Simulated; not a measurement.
## Electronic structure of CdO2 in real space

```yaml
crystal:
  lattice:
    - [5.38930, 0.00000, 0.00000]
    - [0.00000, 5.38930, 0.00000]
    - [0.00000, 0.00000, 5.38930]
  atoms:
    - { symbol: Cd, position: [0.50000, 0.00000, 0.00000] }
    - { symbol: Cd, position: [0.00000, 0.00000, 0.50000] }
    - { symbol: Cd, position: [0.00000, 0.50000, 0.00000] }
    - { symbol: Cd, position: [0.50000, 0.50000, 0.50000] }
    - { symbol: O, position: [0.08019, 0.41981, 0.58019] }
    - { symbol: O, position: [0.41981, 0.58019, 0.08019] }
    - { symbol: O, position: [0.58019, 0.08019, 0.41981] }
    - { symbol: O, position: [0.91981, 0.91981, 0.91981] }
    - { symbol: O, position: [0.08019, 0.08019, 0.08019] }
    - { symbol: O, position: [0.41981, 0.91981, 0.58019] }
    - { symbol: O, position: [0.58019, 0.41981, 0.91981] }
    - { symbol: O, position: [0.91981, 0.58019, 0.41981] }
```

Space group Pa-3; a structure taken from a database or generated by program, which may or may not match a known phase; computed pressure about −5 GPa in this cell.

Theory: DFT r2SCAN, scalar-relativistic, plane waves, PAW.

Core electrons are frozen (PAW), and the valence fields are smoothed inside the atomic spheres.

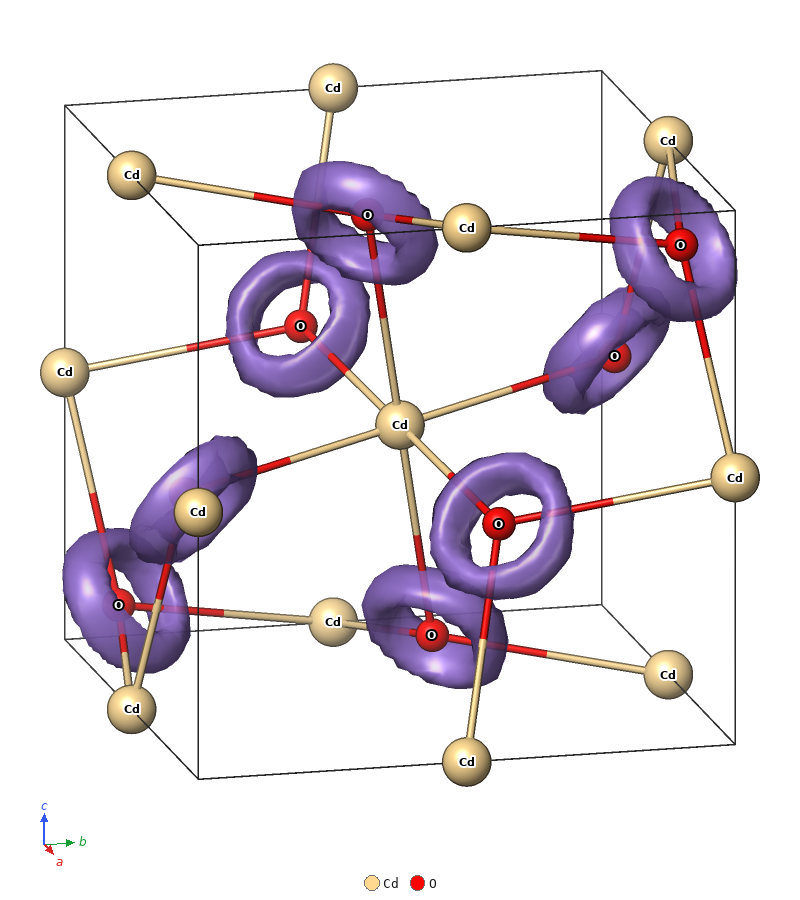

Figure 1. Isosurface of the ELF at 0.85 (purple), seen slightly off an axis. Only the valence region is drawn (cores and ρ < 0.01 e/Å³ removed). Sticks mark near contacts.

Describe the localisation domains.

The surface consists of eight regions wrapped around O (the valence shell of each), counted in one cell of 12 atoms. Regions shared between cells count once.


O–O (1.50 Å): the ELF peaks at about 0.70 between the atoms. Cd–O (2.34 Å): the ELF peaks at about 0.90 in the valence shell of O, 0.6 Å from its nucleus, and drops to about 0.10 between the two atoms; no localised pair shows between them.

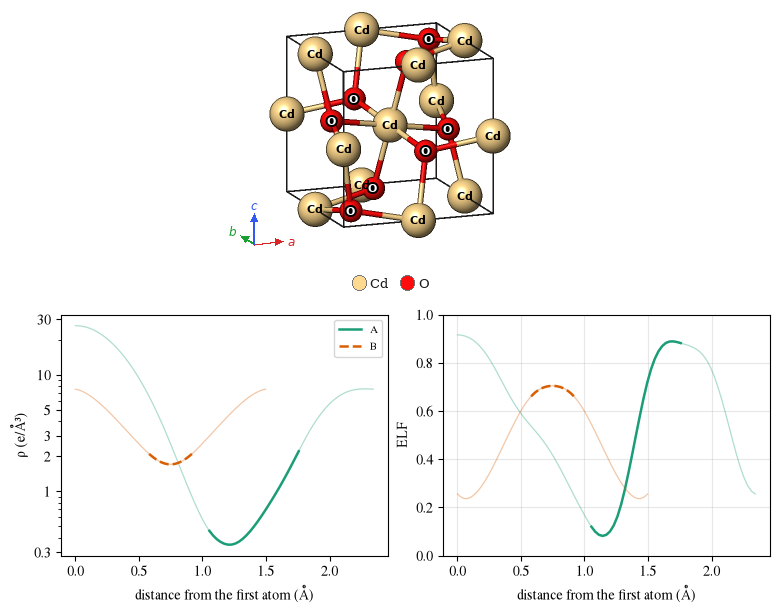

Figure 2. Valence pseudo-density and ELF along straight lines between neighbouring atoms. Thin, pale parts lie inside the atomic spheres. The structure is drawn too.

Which curve belongs to which contact (Cd–O and O–O)? The first atom named is at distance zero.

Curve A: Cd–O (2.34 Å): ρ at the midpoint is about 0.36 e/Å³; the ELF peaks at about 0.90 in the valence shell of O, 0.6 Å from its nucleus, and drops to about 0.10 between the two atoms (no localised pair shows between them). Curve B: O–O (1.50 Å): the density is about 1.7 e/Å³ at the midpoint; the ELF peaks at about 0.70 between the atoms.

Does the calculation give a band gap?

It is gapped, with a Kohn–Sham gap of 1.8 eV on the k-point mesh (the band edges may lie off the mesh, which would make the gap smaller).

Run time: the r2SCAN single point behind this (12 atoms in its input) took 2.9 min of wall time on one thread of AMD EPYC (Zen 3), with a peak memory of 1.1 GiB. The command was `dft run input.yaml --threads 1 --pin off --max-ram 2560MiB --backend cpu --events-out ev --progress --plain --runs-dir out`. The host was shared, so the time is rough. The program was a development build.
